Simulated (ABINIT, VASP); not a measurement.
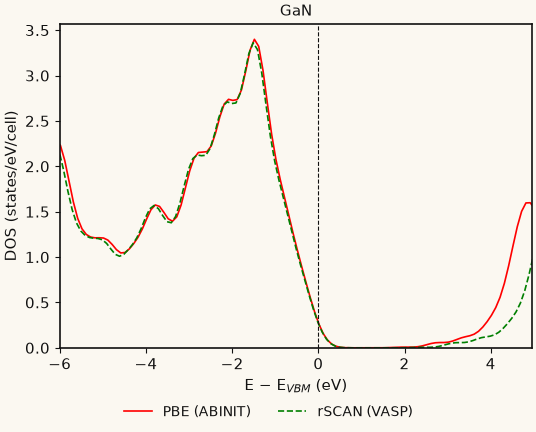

Total densities of states of wurtzite GaN, space group P6_3mc, 4 atoms in the cell (a = 3.180 Å, c = 5.166 Å (hexagonal axes)), by two methods on the same cell. The DOS curves are built from the levels of the k mesh with Gaussians 0.55 eV wide, which also blur the band edges; ripples of that width can come from the mesh. Each is counted from its own valence-band top.

### How do the methods compare?

PBE (ABINIT) gives a gap of 1.96 eV and rSCAN (VASP) gives a gap of 2.39 eV.

Settings. PBE (ABINIT): JTH PAW PBE v2.0, no spin polarisation, no spin-orbit coupling, 10×10×5 k mesh, 680 eV cutoff, Fermi-Dirac smearing of 0.05 eV (ABINIT 10.8.3 (patched build)). rSCAN (VASP): VASP PAW PBE potentials, release 64 (Ga_d, N), no spin polarisation, no spin-orbit coupling, 10×10×5 k mesh, 520 eV cutoff, Fermi-Dirac smearing of 0.05 eV (VASP).

Gaps are the smallest over all k points computed. The two runs differ in program as well. LDA, GGA and most meta-GGA functionals understate gaps. rSCAN (VASP): the PAW data sets were made with another functional.

Wall times: PBE band structure in ABINIT, 97 s on one thread of Arm Neoverse V2. Each time covers all that its run computed. The hosts were shared with other jobs, which can slow a run.
